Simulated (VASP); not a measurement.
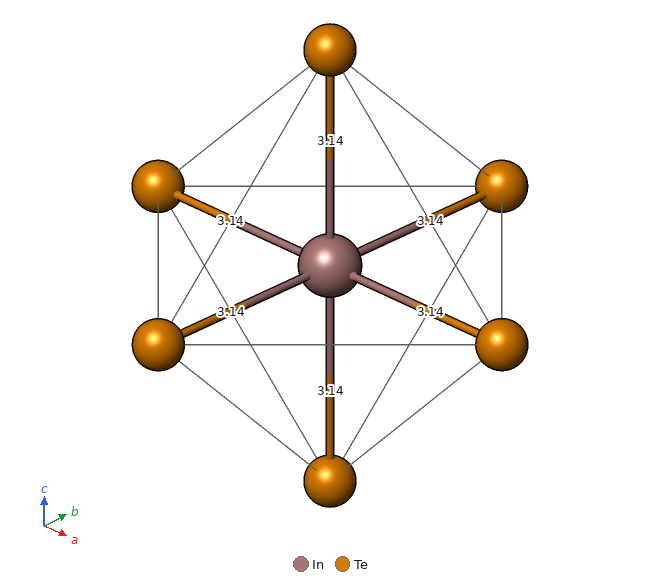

The InTe6 unit about In in InTe. Source: the geometry relaxed with VASP Kohn-Sham DFT of a periodic cell, BLYP with D4, VASP PAW PBE potentials, recommended in VASP.

InTe, space group Fm-3m (No. 225), a = 6.279 Å, b = 6.279 Å, c = 6.279 Å, α = 90.00°, β = 90.00°, γ = 90.00°

```
site  Wyckoff       x       y       z
  Te       4b  0.5000  0.0000  0.0000
  In       4a  0.0000  0.0000  0.0000
```

Give the distortion indices.

Answer. It is closest to the octahedron.

```tsv
measure	value
mean bond length	3.140 Å
bond-length distortion index (Baur)	0.000
effective coordination number (Hoppe)	6.00
shape measure against the octahedron	0.00
shape measure against the trigonal prism	16.74
centre off the ligands' centroid by	0.00 Å
polyhedral volume	41.26 Å³
quadratic elongation	1.000
bond-angle variance	0.0 deg²
```

The BLYP+D4 cell relaxation behind this (2 atoms in its input) took 2.3 min (wall time) on one MPI rank of Intel Xeon Platinum 8488C (Sapphire Rapids). The command was `mpirun -np 1 vasp_std > vasp.out`. The host was shared with other jobs, which can slow a run.
